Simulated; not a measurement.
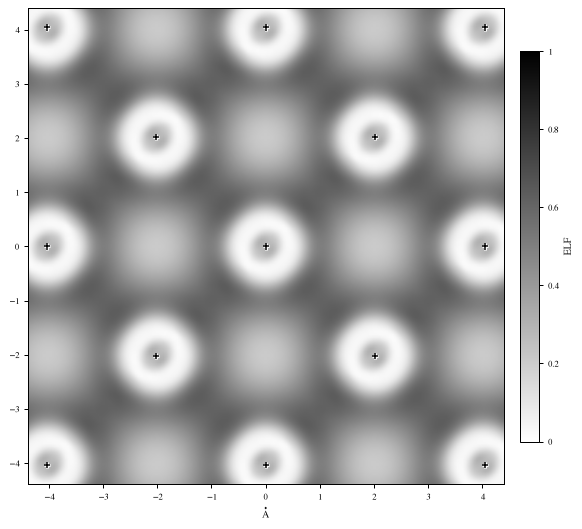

The ELF on a plane through atoms (crosses mark nuclei in the plane).

All numbers below come from DFT PBE, scalar-relativistic, plane waves, PAW.

Candidates:
A. Te$_{2}$W (slab), a = 3.50 Å, b = 6.32 Å, c = 34.39 Å, α = 90.00°, β = 90.00°, γ = 90.00°. 
B. Al, a = 4.04 Å, b = 4.04 Å, c = 4.04 Å, α = 90.00°, β = 90.00°, γ = 90.00°. Space group Fm-3m; computed without spin polarisation.
C. InHg, a = 3.76 Å, b = 3.76 Å, c = 13.40 Å, α = 90.00°, β = 90.00°, γ = 120.00°. Space group R-3m; computed without spin polarisation.

Question: Which system is this?

Answer: Candidate B: Al on the (100) plane of the conventional cell, which holds Al. Al–Al (2.86 Å): the ELF peaks at about 0.65 between the atoms.

Timing: 3 timed runs behind this (PBE cell relaxation) took 4.7 s to 2.8 min of wall time each, on 1 to 2 threads of various AMD EPYC and Arm Neoverse processors. The hosts were shared with other jobs. The program was a development build.
